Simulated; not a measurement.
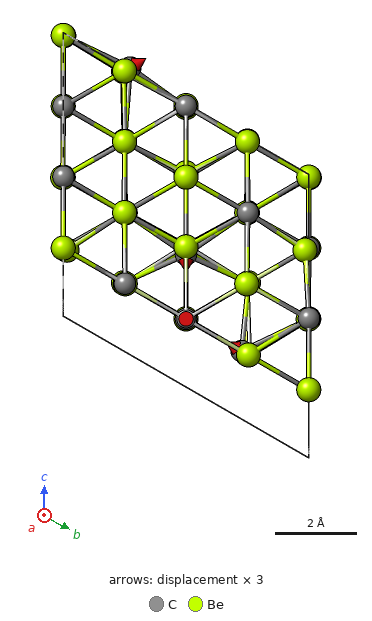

A relaxation of a defect cell of composition Be$_{31}$C$_{17}$ (cell charge +1). The starting structure is drawn faded, the final one solid; red arrows show the displacements, 3 times their true length.

Style: ball-and-stick. Shown: the cell of the calculation (origin shifted), along the a axis.

Case: C on a Be site (c), charge +1, atoms relaxed at the host's cell.

Level of theory: DFT PBE, scalar-relativistic, plane waves, PAW. Set-up: plane-wave cutoff 420 eV; k-point mesh 2 × 2 × 2; occupations gaussian; smearing width 0.01 eV; mesh shifted by (0.5, 0.5, 0.5); collinear spin; atoms relaxed in a fixed cell; force threshold 0.025 eV/Å; at most 45 steps.

### What happened in the run?

The largest moves, 0.25 Å, are those of C atoms. By element the largest moves are C 0.25 Å, Be 0.04 Å. The cell stays as it was. Near-neighbour distances that change, for instance: Be–C 1.874 → 2.162 Å, C–C 1.947 → 1.701 Å, Be–C 1.838 → 1.921 Å, Be–C 1.901 → 1.849 Å. Among the angles between lasting bonds that change: C–Be–C 113.5° → 97.4°, C–Be–C 108.6° → 114.7°, C–Be–C 108.5° → 111.7°. The energy falls by 0.766 eV per cell of the calculation in 6 geometry steps. Largest force component: 0.95 eV/Å at the start, 0.0095 eV/Å at the end. The run took 64 s on 4 threads of Arm Neoverse V1, on a shared host, peak memory 1 GiB.

Limits of the set-up: the k-point mesh may be coarse for a cell with partly filled bands; the periodic images lie only 7.5 Å apart, so the values are limited by the cell's size; the cell is charged, on a uniform background, and energies carry no finite-size correction.
